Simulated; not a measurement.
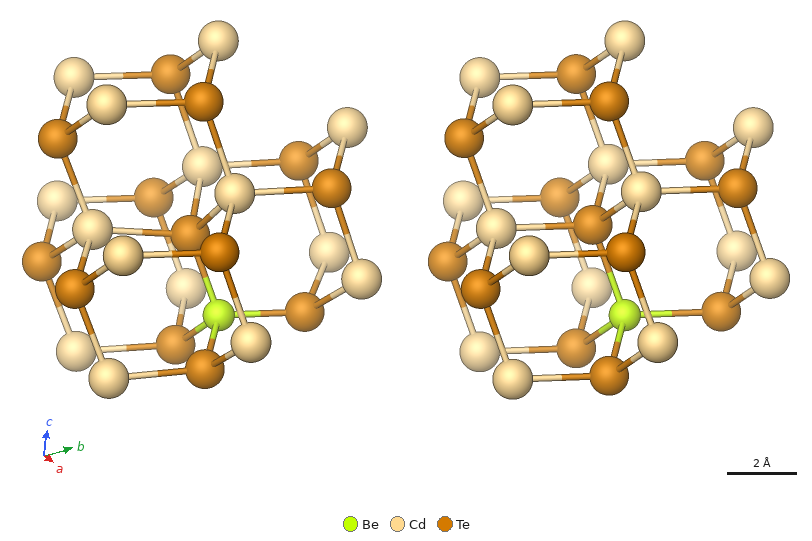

Two geometries of a defect cell of composition BeCd26Te27, drawn at one scale. One is the start of a relaxation, the other its converged end. Style: ball-and-stick. Shown: the atoms within 5.8 Å of the atom that moves most (axes of the cell of the calculation (origin shifted)), slightly off an axis.

Computed with DFT PBE, scalar-relativistic, plane waves, PAW. Settings: plane-wave cutoff 420 eV; k-point mesh 2 × 2 × 2; occupations gaussian; smearing width 0.02 eV; no spin polarisation; atoms relaxed in a fixed cell; force threshold 0.03 eV/Å; at most 40 steps.

Which one is relaxed?

Answer. The left one is the relaxed one. After 3 accepted moves (4 points after the start) the energy has fallen by 0.815 eV per cell of the calculation. Largest force component: 0.66 eV/Å at the start, 0.011 eV/Å at the end. 1 step only repeated the SCF at the same geometry. The largest moves, 0.31 Å, are those of Te atoms. Largest moves by element: Te 0.31 Å, Cd 0.08 Å. Be stays in place. The lattice vectors keep their values. Some distances before and after: Be–Te 2.867 → 2.553 Å, Cd–Te 2.867 → 2.915 Å, Cd–Te 2.867 → 2.873 Å. Among the angles between lasting bonds that change: Te–Cd–Te 109.5° → 116.0°, Cd–Te–Cd 109.5° → 103.9°, Be–Te–Cd 109.5° → 114.6°. The run took 4.3 min on 8 threads of Arm Neoverse V2, with other jobs on the host, peak memory 12 GiB.
